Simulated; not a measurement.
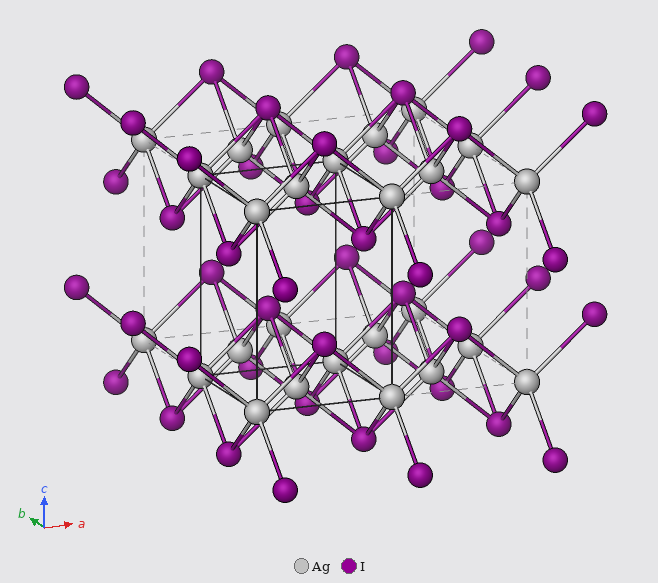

The image is a ball-and-stick drawing of a crystal, viewed slightly off an axis. The picture spans 2×2×1 cells, one conventional unit cell being drawn with solid lines. Some neighbours outside the box are added.

Size of the cell: a = 4.39 Å, b = 4.39 Å, c = 6.24 Å, α = 90.00°, β = 90.00°, γ = 90.00°.

The composition is AgI.

Give the space group.

Answer. P4/nmm (No. 129), with Ag on 2a and I on 2c.

Which atoms are bonded to Ag?

Answer. Four I in a distorted tetrahedral arrangement at about 2.9 Å. Some metal-metal contacts may not be counted.

What is I bonded to?

Answer. Four Ag at about 2.9 Å.

How do the bonded atoms link up through the crystal?

Answer. The contacts within bonding distance build AgI layers parallel to (001).

The cell started as a structure as deposited in the Crystallography Open Database. Earlier steps of the study may have refined or changed the cell and positions. The program was used for an electronic-structure calculation on it.

Cost: the run behind this (4 atoms in its input, 3 SCF iterations) needed 9.6 s of wall time on one thread of Intel Xeon 6975P-C (Granite Rapids). Command: `dft run input.yaml --threads 1 --pin off --max-ram 2560MiB --backend cpu --events-out ev --progress --plain --runs-dir out`. The host was shared, and the program was a development build.
